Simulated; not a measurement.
The coordinates of a crystal:

```cif
data_structure
_symmetry_space_group_name_H-M 'P 1'
_symmetry_Int_Tables_number 1
_cell_length_a 4.5887
_cell_length_b 4.5887
_cell_length_c 15.4299
_cell_angle_alpha 90.000
_cell_angle_beta 90.000
_cell_angle_gamma 120.000
_cell_volume 281.36
loop_
_atom_site_label
_atom_site_type_symbol
_atom_site_fract_x
_atom_site_fract_y
_atom_site_fract_z
_atom_site_occupancy
Te1 Te 0.00000 0.00000 0.22683 1
Cd1 Cd 0.33333 0.66667 0.28754 1
Te2 Te 0.33333 0.66667 0.46965 1
Cd2 Cd 0.66667 0.33333 0.53035 1
Te3 Te 0.66667 0.33333 0.71246 1
Cd3 Cd 0.00000 0.00000 0.77317 1
```

### Before looking at a picture, describe the arrangement of atoms.

Its composition is CdTe. In the cell are 3 Cd, 3 Te, which makes 3 formula units. Cd takes three kinds of site: 1b with four Te in a tetrahedral arrangement at 2.81 Å; 1c with four Te in a tetrahedral arrangement at 2.81 Å; 1a with three Te in a trigonal pyramidal arrangement at 2.81 Å. Te takes three kinds of site: 1a with three Cd in a trigonal pyramidal arrangement at 2.81 Å; 1b with four Cd in a tetrahedral arrangement at 2.81 Å; 1c with four Cd in a tetrahedral arrangement at 2.81 Å. The contacts within bonding distance build CdTe layers parallel to (001).

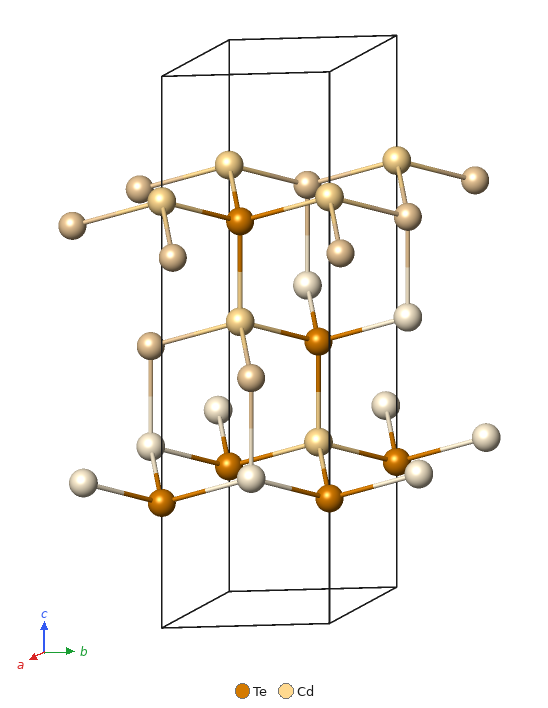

Structure drawing (ball-and-stick), viewed slightly off an axis. The edges of the simulation cell are marked. The first bonded neighbours in the surrounding cells are also shown, in fainter colours.

The cell started as a structure based on an entry of the Crystallography Open Database, from which, or from its relaxed cell, a slab was cut. Earlier steps of the study may have refined or changed the cell and positions. It was run through an electronic-structure code as a DFT input.

At this level of theory the cell isn't at rest (forces up to 0.8 eV/Å), so its distances can differ from those at equilibrium, the more so the softer the solid.

Timing: a run of the PBEsol single point behind this (6 atoms in its input) needed 4.2 s of wall time on one thread of AMD EPYC 9R45 (Zen 5), with a peak memory of 0.54 GiB. The command was `dft run input.yaml --threads 1 --pin off --max-ram 2560MiB --backend cpu --events-out ev --progress --plain --runs-dir out`. The host was shared, so the time is rough. The program was a development build.
